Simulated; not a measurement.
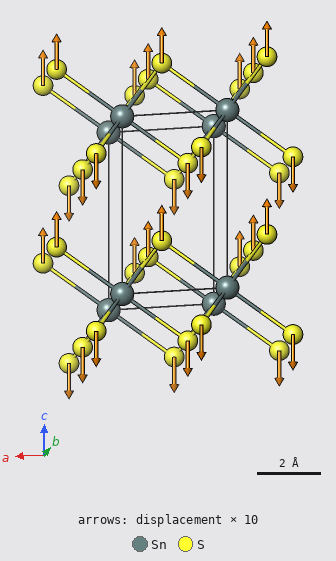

This is a relaxation of a crystal of SnS₂ (set up in P-3m1). The starting structure is drawn; orange arrows show the displacements (the part carried along by the change of the cell is left out), 10 times their true length.

A ball-and-stick model of the cell of the calculation, seen from a free direction.

Case: relaxed at 6 GPa.

These are results of an electronic-structure code, DFT LDA, scalar-relativistic, plane waves, PAW, not measurements.

Input file:
```yaml
crystal:
  lattice:
    - [3.6322974517, 0.0, 0.0]
    - [-1.8161487258, 3.1456618673, 0.0]
    - [0.0, 0.0, 5.6986094194]
  atoms:
    - { symbol: Sn, position: [0.0, 0.0, 0.0] }
    - { symbol: S, position: [0.6666666667, 0.3333333333, 0.2574471906] }
    - { symbol: S, position: [0.3333333333, 0.6666666667, 0.7425528094] }
basis:
  ecutwfc: 420
kpoints:
  mp_grid: { grid: [12, 12, 6] }
hamiltonian:
  xc: lda
scf:
  occupations: { method: fixed }
output:
  forces: true
  stress: true
  eigenvalues: true
relax:
  adjacent_minimum: "off"
  f_tol: 0.001
  max_steps: 60
  cell: { stress_tol: 0.02, p_target: 6.0 }
```

Run as
```bash
dft run input.yaml --threads 1 --pin off --max-ram 3072MiB --backend cpu --events-out ev --progress --plain --runs-dir out
```

**Atoms of which element are displaced furthest, and by how much?**

Sulfur: up to 0.12 Å, against 0.00 Å for tin.

**What did the optimiser do to the structure, and how much energy did it gain?**

The largest moves relative to the cell, 0.12 Å, are those of S2 and S3. S3 goes along −c. Sn stays in place. The volume changes by −10.9 %, with a = b 3.632 → 3.578 Å (−1.5 %), c 5.699 → 5.233 Å (−8.2 %). Among the contacts that change: Sn1–S2 2.559 → 2.532 Å. The space group stays P-3m1 (No. 164). The energy rises by 36.3 meV per atom in 7 accepted moves (10 points after the start). With the target pressure of 6 GPa, the enthalpy E + pV changes by −52.4 meV per atom. The largest force component goes from 0.00031 to under 0.0001 eV/Å. Pressure: 0.00 GPa at the start and 6.00 GPa at the end. The line search rejected the trial step at point 3 of the run. The SCF was repeated twice at an unchanged geometry on a basis and grid sized afresh for the cell, which shifted the energy by 0.6 meV per atom at most.

The LDA cell relaxation behind this (3 atoms in its input) needed 66 s (wall time) on one thread of Arm Neoverse V1, with a peak memory of 0.38 GiB. The host was shared, and the program was a development build.
